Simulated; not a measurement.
**Geometry relaxation of Hf16ClO31 (part 3 of 3)**

Continued. System: Hf16ClO31 (defect cell, 48 atoms in the cell). Method: DFT PBE, scalar-relativistic, plane waves, PAW, spin-polarised; cutoff 420 eV, 2×2×1 k-mesh, Gaussian smearing of 0.05 eV, collinear spins. The structure derives from a Materials Project entry.

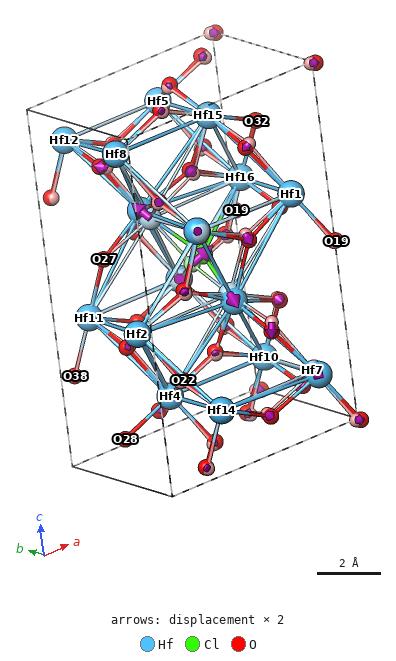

**Figure 1.** Start (faint) and end (solid) with the displacements as pink arrows, magnified 2 times (ball-and-stick view of the cell of the calculation (origin shifted), seen slightly off an axis). The energy falls by 5.236 eV per cell of the calculation in 7 geometry steps. Largest force component: 10 eV/Å at the start, 0.014 eV/Å at the end. The largest move is that of Cl17, 0.46 Å. By element the largest moves are Cl 0.46 Å, Hf 0.42 Å, O 0.29 Å. The lattice vectors keep their values. Among the contacts that change: Hf3–Cl17 2.006 → 2.439 Å, Hf6–Hf9 3.741 → 3.341 Å, Hf3–Hf12 3.835 → 3.442 Å, Hf6–Cl17 2.062 → 2.421 Å. Among the angles that change: Hf9–Cl17–Hf16 114.4° → 132.1°, Hf3–O45–Hf6 97.9° → 111.7°, Hf3–Cl17–Hf6 102.7° → 89.5°. (Atoms are counted from 1 in the order of the input.)

```
SCF converged after 8 iterations
Magnetization: -0.0000 μB (304.5000 up, 304.5000 down)
Absolute magnetization: 0.0000 μB (∫|ρ↑−ρ↓|, with the PAW one-centre terms)
Spin contamination: 0.0000 ħ² per cell (⟨S²⟩ above its minimum at these occupations)
Per-site moments (μB) at R_I (Å): [(-1.6395287995047778e-9, 0.8578758048395221), (-1.160105949436244e-9, 0.8508997742025387), (-8.385803310181456e-10, 0.8130948434916291), (-9.789811273851195e-10, 0.8500053897074152), (-1.7960471199152971e-9, 0.8575933040622579), (-2.4193691412120975e-9, 0.8200238633778121), (-1.2328939315734456e-9, 0.8324640601339248), (-3.704626599181105e-9, 0.8383866205252194), (-5.528370711756055e-10, 0.7952379352450832), (-2.4188641483689456e-9, 0.855531943305173), (-1.2486947107115456e-9, 0.8541364352507912), (-3.149549480389012e-9, 0.8281087225484776), (-2.461727281665479e-9, 0.8476180642138855), (-1.0356671112319717e-9, 0.8548167395527794), (-2.0312845059039928e-9, 0.8570955145109453), (-1.9265191868446827e-9, 0.8531784729985067), (-2.3624227469017465e-10, 0.9830031290997523), (1.3500176423330958e-10, 0.8527142238693047), (7.394741429351365e-10, 0.8531124576002884), (5.019037056790644e-9, 0.8281087225484776), (6.364154349016637e-9, 0.8476180642138855), (5.494157366613019e-10, 0.8569556707439706), (5.852615175160859e-10, 0.8556480866510798), (1.7158737408514897e-9, 0.8531784729985067), (3.7358754386420685e-9, 0.859892416112301), (4.069739046579399e-9, 0.8508997742025387), (-1.2313484225439242e-9, 0.8496876175137003), (3.8304272275765935e-9, 0.8500053897074152), (4.710429616089442e-9, 0.8593889367912668), (-2.6412333245857156e-10, 0.8481322045225622), (1.975224125320046e-9, 0.8577907385858724), (2.5860446012995083e-9, 0.8581982809701671), (-2.7841066285936543e-9, 0.8438249575628926), (-2.8388165215476803e-9, 0.8399968107180095), (2.9078608013779626e-11, 0.8558873028100134), (3.729171595078399e-9, 0.8575933040622579), (3.714297038364881e-10, 0.8570661955099594), (-4.204789698380977e-10, 0.8568722459917457), (1.2749909562113251e-9, 0.8566772407552872), (2.2279365017283924e-9, 0.8570955145109453), (-1.1437714736295753e-9, 0.7952379352450832), (1.1467371594363253e-9, 0.8535290366060682), (1.0087606602745768e-9, 0.8554794437238339), (5.172117321759561e-9, 0.8130948434916291), (2.131432209747988e-9, 0.8447344626294362), (1.5604994218362682e-9, 0.8548167395527794), (2.3517295488612167e-9, 0.8608709943716647), (8.195525976123366e-10, 0.8602724358030897)]
Free energy (F): -270293.178642 eV
Harris-Foulkes:  -270293.178642 eV  (|F-HF|=1.49e-8)
Internal energy: -270293.171869 eV  (E = F + TS)
E sigma→0 (E₀):  -270293.175255 eV
Entropy (-TS):   -0.006772 eV (-0.141 meV/atom)
Fermi energy:    16.971159 eV
--- Per-component energies (eV) ---
  E_band       = -652.698431
  E_kinetic    = 12375.611929
  E_local      = -103315.425816  (includes V_loc(G=0)·N_el)
  E_nonlocal   = -18361.122571
  E_hartree    = 47149.419114
  E_xc         = -7204.642995
  E_vxc        = -7312.223003  (∫ρ·V_xc dr)
  E_paw        = -116412.678941  (= ΣΔE_a)
  E_vpaw       = 21661.546383  (= ΣTr[D̂ρ^β])
  E_aug_tail   = 0.077669  (compensation charges beyond the density's cutoff)
  E_ewald      = -84524.410258
  E_smearing   = -0.006772  (= −TS)
  E_closure    = 0.000000  (closes the sum)
  Σ components = -270293.178642   (vs F -270293.178642, Δ=0.00e0)
--- Forces (eV/Å), atoms counted from 1 ---
  atom   1  Hf    -0.00462832     0.00182587    -0.01301514
  atom   2  Hf    -0.00132054    -0.00445192    -0.00370286
  atom   3  Hf    -0.00957106     0.00357220    -0.00864001
  atom   4  Hf     0.00621256     0.00237902     0.01366458
  atom   5  Hf     0.00014073     0.00204757    -0.00140866
  atom   6  Hf    -0.00036553    -0.00073332    -0.00093685
  atom   7  Hf     0.00692704     0.00198219     0.00759169
  atom   8  Hf     0.00277551    -0.00313607     0.00314808
  atom   9  Hf    -0.00727258     0.00054727     0.00248326
  atom  10  Hf     0.00438298     0.00137590     0.00804571
  atom  11  Hf    -0.00242440     0.00405837     0.00135609
  atom  12  Hf    -0.00093591     0.00091251     0.00958714
  atom  13  Hf    -0.00945058     0.00263308    -0.00759656
  atom  14  Hf     0.00661433    -0.00723003     0.01105333
  atom  15  Hf     0.00259921     0.00052343    -0.00185170
  atom  16  Hf    -0.00779390     0.00488031    -0.01230370
  atom  17  Cl     0.00459648    -0.00902905    -0.00483435
  atom  18  O     -0.00553401    -0.00160346    -0.00055457
  atom  19  O      0.00466592    -0.00117139     0.00625986
  atom  20  O      0.00197929     0.00372290    -0.00665686
  atom  21  O      0.00165190     0.00111282     0.00087023
  atom  22  O     -0.00671184     0.00016173    -0.00433731
  atom  23  O     -0.00468856     0.00264489    -0.00425795
  atom  24  O      0.00316049    -0.00316079     0.00396201
  atom  25  O      0.00173436     0.00017627     0.00628632
  atom  26  O     -0.00315084    -0.00263441    -0.00264314
  atom  27  O      0.00517156    -0.00297830     0.00583389
  atom  28  O     -0.00215078     0.00008343    -0.00774385
  atom  29  O      0.00476514     0.00187858     0.00331277
  atom  30  O     -0.00300950     0.00291975    -0.00296510
  atom  31  O     -0.00259416    -0.00082174    -0.00379225
  atom  32  O      0.00459702     0.00000504     0.00459316
  atom  33  O      0.00294622     0.00417782     0.00555717
  atom  34  O      0.00062440     0.00061394    -0.00612944
  atom  35  O      0.00268265    -0.00350003     0.00233690
  atom  36  O     -0.00312487    -0.00192344    -0.00538420
  atom  37  O      0.00074765     0.00254082     0.00293137
  atom  38  O     -0.00486545    -0.00440103    -0.00439465
  atom  39  O     -0.00128325     0.00007924    -0.00332717
  atom  40  O      0.00340224     0.00175355     0.00601508
  atom  41  O      0.00488752     0.00735815    -0.00316343
  atom  42  O     -0.00298466     0.00454450    -0.00062595
  atom  43  O     -0.00166134     0.00082838    -0.00420185
  atom  44  O      0.00521616    -0.00940013     0.00480667
  atom  45  O      0.00303751    -0.00362793     0.00030270
  atom  46  O     -0.00394635     0.00170871    -0.00579291
  atom  47  O     -0.00101342    -0.00453610     0.00465563
  atom  48  O      0.00492236     0.00126537     0.00563961
  max |Σ_I F_I| component: 4.06e-5 eV/Å
--- Relaxed structure (8 steps of the walk, 8 accepted, 0 SCFs on fresh bases) ---
  F+E_penalty+E_count = -270293.17864167 eV   max|allowed force component| = 1.366e-2 eV/Å
  atoms:
    - { symbol: Hf, position: [-0.0014809809443462206, 4.829872447770548e-5, -0.0028806645986059485] }
    - { symbol: Hf, position: [0.2437592406168836, 0.2518009207345996, 0.7482439728375962] }
    - { symbol: Hf, position: [0.4761216377011885, 0.5269884954458111, 0.02074910066049837] }
    - { symbol: Hf, position: [0.49467859696120675, 0.5032864493265101, 0.49865016761146547] }
    - { symbol: Hf, position: [0.7473601299796406, 0.7513887356819864, 0.24923558525013756] }
    - { symbol: Hf, position: [0.7511737521647442, 0.7733003888370692, 0.7486543073899373] }
    - { symbol: Hf, position: [0.012585401351715764, -0.02145731535669737, 0.48980775681335476] }
    - { symbol: Hf, position: [0.24750023259622894, 0.24790719832309413, 0.2523114040752843] }
    - { symbol: Hf, position: [0.7475149351243668, 0.2244941445608834, 0.7327969816505921] }
    - { symbol: Hf, position: [-0.0016952368245795324, 0.4941132152259587, 0.49879578746574893] }
    - { symbol: Hf, position: [0.252406016606783, 0.7499153214383353, 0.7506820149116588] }
    - { symbol: Hf, position: [0.24422390099793634, 0.7555404268068253, 0.24912148493449282] }
    - { symbol: Hf, position: [0.49947277404619184, 0.013638175346501608, 0.0009469930998044496] }
    - { symbol: Hf, position: [0.5014781666137464, 9.837391669392792e-5, 0.49922366785764427] }
    - { symbol: Hf, position: [0.7498189951228168, 0.2503958461819506, 0.2503126966783482] }
    - { symbol: Hf, position: [-0.0022835203961711764, 0.5024470639737276, 0.001369046658248621] }
    - { symbol: Cl, position: [0.726194937837061, 0.44407073379988204, 0.8496023009494675] }
    - { symbol: O, position: [0.9327471879282171, 0.7139900430239062, 0.5843113529623112] }
    - { symbol: O, position: [0.1850800542326194, 0.9770561535705851, 0.8275535042256225] }
    - { symbol: O, position: [0.1964814424527207, 0.9752290695184231, 0.32296015948662826] }
    - { symbol: O, position: [0.43417893943686736, 0.23787428749606102, 0.07831698361653883] }
    - { symbol: O, position: [0.4343753786053294, 0.2250978452016203, 0.5791335699983736] }
    - { symbol: O, position: [0.6827869434613598, 0.4755567629027815, 0.3312765175846442] }
    - { symbol: O, position: [0.9384284207589808, 0.7249370365704311, 0.08196401044398077] }
    - { symbol: O, position: [0.7796051607311351, 0.055231833887614906, 0.91136012802806] }
    - { symbol: O, position: [0.021411665374209632, 0.30645814888905026, 0.6686247286166068] }
    - { symbol: O, position: [0.27582203290463797, 0.5695617785574929, 0.9238573388005651] }
    - { symbol: O, position: [0.2697879356690848, 0.5701024360195852, 0.42103214997309946] }
    - { symbol: O, position: [0.5232077020869749, 0.8149904838524245, 0.1678602041143697] }
    - { symbol: O, position: [0.5280385308949952, 0.8161516418914044, 0.6719241445066302] }
    - { symbol: O, position: [0.7789231535376672, 0.05896041498564448, 0.41685495077536133] }
    - { symbol: O, position: [0.024206185461650553, 0.31616631125354083, 0.1703038071241583] }
    - { symbol: O, position: [0.47514534637915773, 0.18185578599946606, 0.8254631856565888] }
    - { symbol: O, position: [0.7205334549148334, 0.43488980664426213, 0.5787872652153462] }
    - { symbol: O, position: [0.9758309426958905, 0.6945276687314564, 0.8305946311643998] }
    - { symbol: O, position: [0.9695513773582423, 0.6891740425431903, 0.3317651830031523] }
    - { symbol: O, position: [0.22624885334559558, 0.9341802163618327, 0.07644257402052634] }
    - { symbol: O, position: [0.22762615438346653, 0.9273846671343817, 0.5776524824989713] }
    - { symbol: O, position: [0.47472873686091094, 0.18396317321612876, 0.3299962871741392] }
    - { symbol: O, position: [0.717347054567083, 0.4488456588999069, 0.08726950625519353] }
    - { symbol: O, position: [0.8228039566037071, 0.026377179642888743, 0.6486614860557429] }
    - { symbol: O, position: [0.06464460943433026, 0.2655935840433241, 0.4228331554704905] }
    - { symbol: O, position: [0.31419767550369315, 0.5243359158369819, 0.6720871770724643] }
    - { symbol: O, position: [0.2937961775786745, 0.5248209711767187, 0.18350781537833027] }
    - { symbol: O, position: [0.5599534245559622, 0.7847753403662551, 0.9192772039663965] }
    - { symbol: O, position: [0.563095942819124, 0.7760615575311424, 0.41939084382986225] }
    - { symbol: O, position: [0.8101003518957567, 0.029482593124303236, 0.16545445755703103] }
    - { symbol: O, position: [0.06840331501171043, 0.27596042785958724, 0.9214468327787446] }
--- Löwdin populations: 48 sites ---
  site symbol       q [e]    m [muB]
     0     Hf     24.5763    -0.0000
     1     Hf     24.5790    -0.0000
     2     Hf     24.7094    -0.0000
     3     Hf     24.5717    -0.0000
     4     Hf     24.5638    -0.0000
     5     Hf     24.7129    -0.0000
     6     Hf     24.6106    -0.0000
     7     Hf     24.6199    -0.0000
     8     Hf     24.7103     0.0000
     9     Hf     24.5548    -0.0000
    10     Hf     24.5711    -0.0000
    11     Hf     24.5962    -0.0000
    12     Hf     24.5557    -0.0000
    13     Hf     24.5603    -0.0000
    14     Hf     24.5696    -0.0000
    15     Hf     24.5683    -0.0000
    16     Cl      7.0269    -0.0000
    17      O      6.6709     0.0000
    18      O      6.6715     0.0000
    19      O      6.6296     0.0000
    20      O      6.6763     0.0000
    21      O      6.6872     0.0000
    22      O      6.6776     0.0000
    23      O      6.6724     0.0000
    24      O      6.6895     0.0000
    25      O      6.6781     0.0000
    26      O      6.6769    -0.0000
    27      O      6.6789     0.0000
    28      O      6.6845     0.0000
    29      O      6.6788    -0.0000
    30      O      6.6801     0.0000
    31      O      6.6752     0.0000
    32      O      6.6707    -0.0000
    33      O      6.6653    -0.0000
    34      O      6.6844     0.0000
    35      O      6.6805     0.0000
    36      O      6.6826     0.0000
    37      O      6.6792    -0.0000
    38      O      6.6753     0.0000
    39      O      6.6866     0.0000
    40      O      6.5779    -0.0000
    41      O      6.6778     0.0000
    42      O      6.6816     0.0000
    43      O      6.6135     0.0000
    44      O      6.6739     0.0000
    45      O      6.6740     0.0000
    46      O      6.6867     0.0000
    47      O      6.6870     0.0000
  spilling = 0.002493 (of n_electrons = 609.000000)
settings of this run that can trade accuracy for cost: output.eigenvalues: false. Do not mix this run's numbers with those of runs without the same settings; the input reference describes each key
```

### Trajectory as extended XYZ (Å, eV, eV/Å), 2 of the 8 frames kept, from step=1 to step=8
```
48
Lattice="-4.8135 -4.8135 3.2054 -4.8135 4.8135 3.2054 -9.6271 0.0000 -6.4108" Properties=species:S:1:pos:R:3:forces:R:3 step=1 energy=-270287.94285
Hf    0.0000    0.0000    0.0000   -0.4018  -0.5605  -0.1465
Hf   -9.6271    0.0000   -3.2054    0.9316   0.6371   0.1539
Hf   -4.7710   -0.0451    3.2437   -5.5783   6.8430 -10.0004
Hf   -9.6271    0.0000    0.0000    0.7339   0.5038   0.1297
Hf   -9.6271    0.0000    3.2054   -0.1097  -0.0507  -0.1895
Hf  -14.4226    0.0409    0.0094   -5.4500   5.0949   7.1377
Hf   -4.8135    0.0000   -3.2054    0.0227  -0.0089  -0.1138
Hf   -4.8135    0.0000    0.0000   -0.3011   0.1560   0.3839
Hf  -12.0189   -2.3708   -1.6413    7.0459  -6.6561   0.5266
Hf   -7.2203    2.4068   -1.6027    0.0225   0.0436   0.2348
Hf  -12.0338    2.4068   -1.6027    0.2914   0.4784   0.0702
Hf   -7.2203    2.4068    1.6027    0.2881  -0.2866  -0.1014
Hf   -2.4068   -2.4068    1.6027    0.1854   0.0631  -0.8423
Hf   -7.2203   -2.4068   -1.6027    0.1236   0.1260   0.3460
Hf   -7.2203   -2.4068    1.6027   -0.1596   0.0149  -0.3362
Hf   -2.4068    2.4068    1.6027   -0.3833   0.0559  -0.0497
Cl  -13.5872   -0.9691   -1.5826    3.8534  -6.1868   2.7969
O   -13.5022   -0.9384    1.6027    0.3078  -0.1852   0.0618
O   -13.5022    3.8751   -1.6027    0.1523  -0.0837  -0.0164
O    -8.6886    3.8751    1.6027    0.0381  -0.0306  -0.0360
O    -3.8751   -0.9384    1.6027    0.6006  -0.3190  -0.0310
O    -8.6886   -0.9384   -1.6027    0.2495  -0.1084  -0.0793
O    -8.6886   -0.9384    1.6027    0.1297  -0.0808   0.1137
O    -8.6886   -0.9384    4.8081    0.2278  -0.1806   0.0315
O   -12.9809   -3.3829   -3.2313    0.6472   0.9439   0.5295
O    -8.1619    1.4808   -3.1812    0.2253   0.3837  -0.6836
O   -12.9567    1.4756   -3.1847    0.0396  -0.3368  -0.2816
O    -8.1587    1.4683    0.0000    0.1239   0.1883  -0.1126
O    -8.1587    1.4683    3.2054    0.0058   0.0510   0.3565
O   -13.0023    1.4285    0.0179    1.0920   0.7729  -0.3918
O    -8.1587   -3.3452    0.0000   -0.0101   0.0079  -0.0267
O    -3.3452    1.4683    0.0000    0.2189   0.1547   0.1265
O   -10.9759   -1.4678   -3.1610   -1.5691  -0.9041  -0.3906
O   -11.0459   -1.3984    0.0185   -1.5261  -1.2618  -0.5557
O   -15.8969   -1.4652    0.0005   -0.1284  -0.1129  -0.1956
O   -11.0954   -1.4683    3.2054    0.1379   0.1609   0.0265
O    -6.2819    3.3452    3.2054    0.0156   0.2131   0.1276
O   -11.0954    3.3452    0.0000   -0.1737  -0.1594  -0.0137
O    -6.2819   -1.4683    0.0000   -0.0118  -0.0791  -0.0940
O    -6.2645   -1.4311    3.1612   -0.2534  -0.5303   0.8408
O   -10.5655   -3.8751   -1.6027   -0.4892   0.3589   0.3052
O    -5.7520    0.9384   -1.6027   -0.0524   0.1085  -0.0290
O   -10.5655    0.9384   -1.6027   -0.3506   0.1774  -0.0535
O    -5.7520    0.9384    1.6027    0.0009   0.1217  -0.0741
O   -15.3329    1.0270   -1.6422   -0.4998  -0.0960   0.4349
O   -10.5655    0.9384    1.6027   -0.1121   0.1915   0.0853
O    -5.7520   -3.8751    1.6027   -0.0390   0.0670   0.0873
O   -10.5655    0.9384   -4.8081   -0.1122   0.3010  -0.0618
48
Lattice="-4.8135 -4.8135 3.2054 -4.8135 4.8135 3.2054 -9.6271 0.0000 -6.4108" Properties=species:S:1:pos:R:3:forces:R:3 step=8 energy=-270293.17864
Hf    0.0346    0.0074    0.0139   -0.0046   0.0018  -0.0130
Hf   -9.5888    0.0387   -3.2084   -0.0013  -0.0045  -0.0037
Hf   -5.0283    0.2448    3.0824   -0.0096   0.0036  -0.0086
Hf   -9.6043    0.0414    0.0021    0.0062   0.0024   0.0137
Hf   -9.6137    0.0194    3.2063    0.0001   0.0020  -0.0014
Hf  -14.5455    0.1065    0.0871   -0.0004  -0.0007  -0.0009
Hf   -4.6727   -0.1639   -3.1685    0.0069   0.0020   0.0076
Hf   -4.8137    0.0020   -0.0295    0.0028  -0.0031   0.0031
Hf  -11.7335   -2.5176   -1.5821   -0.0073   0.0005   0.0025
Hf   -7.1722    2.3866   -1.6193    0.0044   0.0014   0.0080
Hf  -12.0516    2.3948   -1.5996   -0.0024   0.0041   0.0014
Hf   -7.2107    2.4612    1.6076   -0.0009   0.0009   0.0096
Hf   -2.4790   -2.3386    1.6387   -0.0095   0.0026  -0.0076
Hf   -7.2204   -2.4134   -1.5927    0.0066  -0.0072   0.0111
Hf   -7.2243   -2.4040    1.6014    0.0026   0.0005  -0.0019
Hf   -2.4207    2.4295    1.5945   -0.0078   0.0049  -0.0123
Cl  -13.8123   -1.3580   -1.6955    0.0046  -0.0090  -0.0048
O   -13.5518   -1.0530    1.5326   -0.0055  -0.0016  -0.0006
O   -13.5609    3.8122   -1.5802    0.0047  -0.0012   0.0063
O    -8.7492    3.7485    1.6854    0.0020   0.0037  -0.0067
O    -3.9889   -0.9449    1.6521    0.0017   0.0011   0.0009
O    -8.7498   -1.0074   -1.5988   -0.0067   0.0002  -0.0043
O    -8.7649   -0.9975    1.5892   -0.0047   0.0026  -0.0043
O    -8.7957   -1.0276    4.8063    0.0032  -0.0032   0.0040
O   -12.7922   -3.4868   -3.1666    0.0017   0.0002   0.0063
O    -8.0151    1.3721   -3.2355   -0.0032  -0.0026  -0.0026
O   -12.9633    1.4139   -3.2129    0.0052  -0.0030   0.0058
O    -8.0961    1.4456   -0.0070   -0.0022   0.0001  -0.0077
O    -8.0575    1.4045    3.2134    0.0048   0.0019   0.0033
O   -12.9390    1.3868    0.0011   -0.0030   0.0029  -0.0030
O    -8.0463   -3.4656    0.0134   -0.0026  -0.0008  -0.0038
O    -3.2779    1.4054   -0.0008    0.0046   0.0000   0.0046
O   -11.1093   -1.4118   -3.1859    0.0029   0.0042   0.0056
O   -11.1337   -1.3750   -0.0069    0.0006   0.0006  -0.0061
O   -16.0365   -1.3541    0.0294    0.0027  -0.0035   0.0023
O   -11.1783   -1.3496    3.1900   -0.0031  -0.0019  -0.0054
O    -6.3217    3.4077    3.2296    0.0007   0.0025   0.0029
O   -11.1208    3.3683   -0.0009   -0.0049  -0.0044  -0.0044
O    -6.3475   -1.3996   -0.0042   -0.0013   0.0001  -0.0033
O    -6.4537   -1.2924    3.1787    0.0034   0.0018   0.0060
O   -10.3323   -3.8336   -1.4365    0.0049   0.0074  -0.0032
O    -5.6603    0.9673   -1.6522   -0.0030   0.0045  -0.0006
O   -10.5065    1.0115   -1.6208   -0.0017   0.0008  -0.0042
O    -5.7071    1.1120    1.4476    0.0052  -0.0094   0.0048
O   -15.3228    1.0822   -1.5829    0.0030  -0.0036   0.0003
O   -10.4836    1.0251    1.6039   -0.0039   0.0017  -0.0058
O    -5.6342   -3.7575    1.6305   -0.0010  -0.0045   0.0047
O   -10.5284    0.9991   -4.8034    0.0049   0.0013   0.0056
```

The run behind this (48 atoms in its input) took 11 min of wall time on 4 threads of Arm Neoverse V1, with a peak memory of 4.2 GiB. Launch command: `dft run input.yaml --threads 4 --pin off --max-ram 10240MiB --backend cpu --events-out ev --progress --plain --runs-dir out`. The host was shared with other jobs. The program was a development build.
